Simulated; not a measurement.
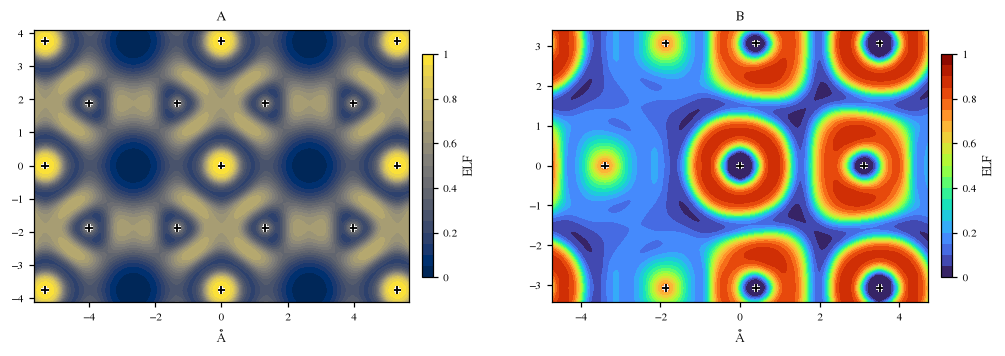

The electron localisation function of 2 systems, each on a plane through atoms (crosses mark nuclei in the plane).

Method: DFT PBEsol, scalar-relativistic, plane waves, PAW.

System 1: BaNiS$_{2}$, the (11̄0) plane of the conventional cell. Space group P4/nmm; the program warned that a starting moment wasn't kept; spin-polarised, but the moments vanished.

System 2: CoSi$_{2}$, the (011) plane of the conventional cell. Space group Fm-3m; computed without spin polarisation.

```cif
data_structure
_symmetry_space_group_name_H-M 'P 1'
_symmetry_Int_Tables_number 1
_cell_length_a 5.3125
_cell_length_b 5.3125
_cell_length_c 5.3125
_cell_angle_alpha 90.000
_cell_angle_beta 90.000
_cell_angle_gamma 90.000
_cell_volume 149.93
loop_
_atom_site_label
_atom_site_type_symbol
_atom_site_fract_x
_atom_site_fract_y
_atom_site_fract_z
_atom_site_occupancy
Co1 Co 0.00000 0.00000 0.00000 1
Co2 Co 0.50000 0.50000 0.00000 1
Co3 Co 0.50000 0.00000 0.50000 1
Co4 Co 0.00000 0.50000 0.50000 1
Si1 Si 0.25000 0.25000 0.25000 1
Si2 Si 0.75000 0.75000 0.25000 1
Si3 Si 0.75000 0.25000 0.75000 1
Si4 Si 0.25000 0.75000 0.75000 1
Si5 Si 0.75000 0.25000 0.25000 1
Si6 Si 0.25000 0.75000 0.25000 1
Si7 Si 0.25000 0.25000 0.75000 1
Si8 Si 0.75000 0.75000 0.75000 1
```

Question: Which map belongs to which system?

Answer: Panel A is system 2, CoSi$_{2}$: the plane holds Co and Si. Co–Si (2.30 Å): the ELF peaks at about 0.75 in the valence shell of Si, 0.9 Å from its nucleus, and is about 0.50 at the midpoint. Panel B is system 1, BaNiS$_{2}$: the plane holds Ba, Ni and S. Ni–S (2.26 Å): the ELF peaks at about 0.80 in the valence shell of S, 0.8 Å from its nucleus, and is about 0.45 at the midpoint.

Timing: of two timed runs behind this (PBEsol cell relaxation; inputs of 3 to 8 atoms), the shorter took 9.6 s of wall time and the longer 7 min, on 2 threads of AMD EPYC 7R43 (Zen 3) or Arm Neoverse V2. Launch command: `dft run input.yaml --threads 2 --pin off --max-ram 5120MiB --backend cpu --events-out ev --progress --plain --runs-dir out`. The hosts were shared with other jobs. The program was a development build.
